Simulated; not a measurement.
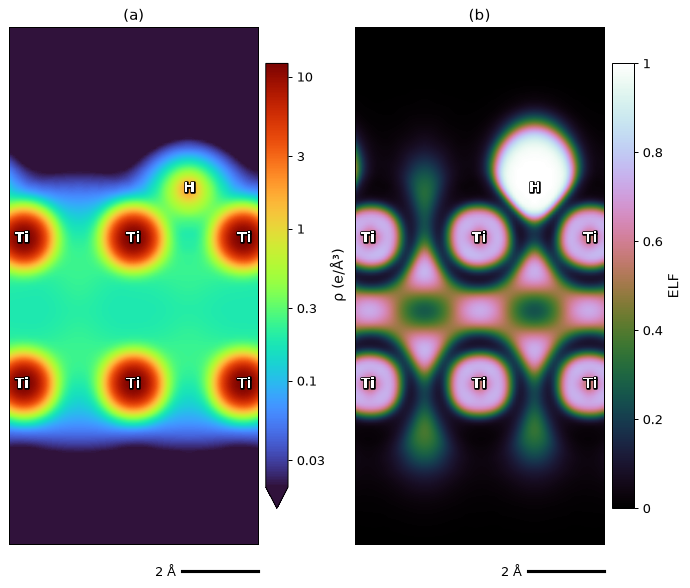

Figure. Ti$_{12}$H (slab). (a) valence electron density; (b) electron localisation function on the (100) plane of the calculation cell, a cut from vacuum to vacuum.

Relaxed with some atoms or directions held in place (force components of up to 0.8 eV/Å remain); computed without spin polarisation; PAW files of the earlier set (soft_1).

Computed with an electronic-structure code, DFT PBE, scalar-relativistic, plane waves, PAW.

What do the fields say about this system?

Answer.
- The section cuts through Ti and H sites.
- Ti–H (1.96 Å): ρ is about 0.47 e/Å³ halfway; the ELF climbs to about 1 towards the hydrogen.
- Ti–Ti (2.91 Å): ρ is about 0.19 e/Å³ halfway; the ELF is about 0.25 at the midpoint; no shared electron pair shows on this line.
- The density dies away to nearly zero in the vacuum.
- The features right at Ti lie inside the PAW spheres, where the map follows smoothed inner orbitals and isn't to be read closely.

A run of the PBE relaxation behind this (13 atoms in its input) took 19 s on 4 threads of AMD EPYC 9R45 (Zen 5), with a peak memory of 1.6 GiB. The host was shared, and the program was a development build.
